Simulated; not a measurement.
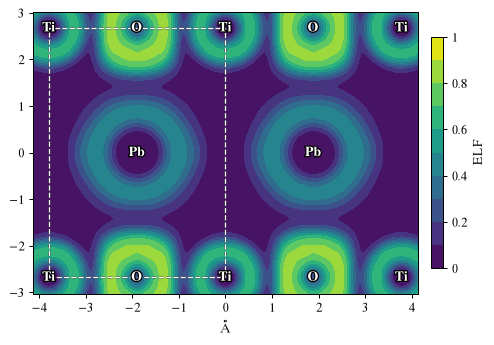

Figure. TiPbO$_{3}$. ELF on the (110) plane of the conventional cell.

Space group Pm-3m; a structure from a database of computed crystals, not necessarily the ambient phase; computed pressure about 25 GPa in this cell; computed without spin polarisation.

These are results of DFT PBEsol, scalar-relativistic, plane waves, PAW, not measurements.

Input

```
crystal:
  lattice:
    - [3.7814055833, 0.0, 0.0]
    - [0.0, 3.7814055833, 0.0]
    - [0.0, 0.0, 3.7814055833]
  atoms:
    - { symbol: Ti, position: [0.5, 0.5, 0.5] }
    - { symbol: Pb, position: [0.0, 0.0, 0.0] }
    - { symbol: O, position: [0.5, 0.0, 0.5] }
    - { symbol: O, position: [0.5, 0.5, 0.0] }
    - { symbol: O, position: [0.0, 0.5, 0.5] }
basis:
  ecutwfc: 420
kpoints:
  mp_grid: { grid: [8, 8, 8] }
hamiltonian:
  xc: pbesol
scf:
  occupations: { method: gaussian, width: 0.02 }
output:
  forces: true
  stress: true
  eigenvalues: true
  write_density: true
  write_potential: true
  elf: true
  volumetric_format: npy
relax:
  adjacent_minimum: "off"
  f_tol: 0.008
  max_steps: 50
  cell: { stress_tol: 0.08, p_target: 25.0 }
```

Command:

```sh
dft run input.yaml --threads 1 --pin off --max-ram 2560MiB --backend cpu --events-out ev --progress --plain --runs-dir out
```

Below, planes, directions and counts refer to the conventional cell (a = 3.79 Å, b = 3.79 Å, c = 3.79 Å, α = 90.00°, β = 90.00°, γ = 90.00°).

The fields are those of the relaxed geometry.

### Read the bonding off the picture.

The section cuts through Ti, Pb and O sites. Ti–O (1.89 Å): the ELF peaks at about 0.85 in the valence shell of O, 0.6 Å from its nucleus, and is about 0.25 at the midpoint: no localised pair shows between them. Pb–O (2.68 Å): the ELF is about 0.15 at the midpoint: no shared electron pair shows on this line. The features right at Ti lie inside the PAW spheres, where the map follows smoothed inner orbitals and isn't to be read closely.

### Does the calculation give a band gap?

It is gapped, with a Kohn–Sham gap of 1.4 eV on the k-point mesh, an upper bound to the gap of this method.

Run time: the run behind this (5 atoms in its input) took 13 s of wall time on one thread of Arm Neoverse V2, with a peak memory of 0.37 GiB. The host was shared, so the time is rough. The program was a development build.
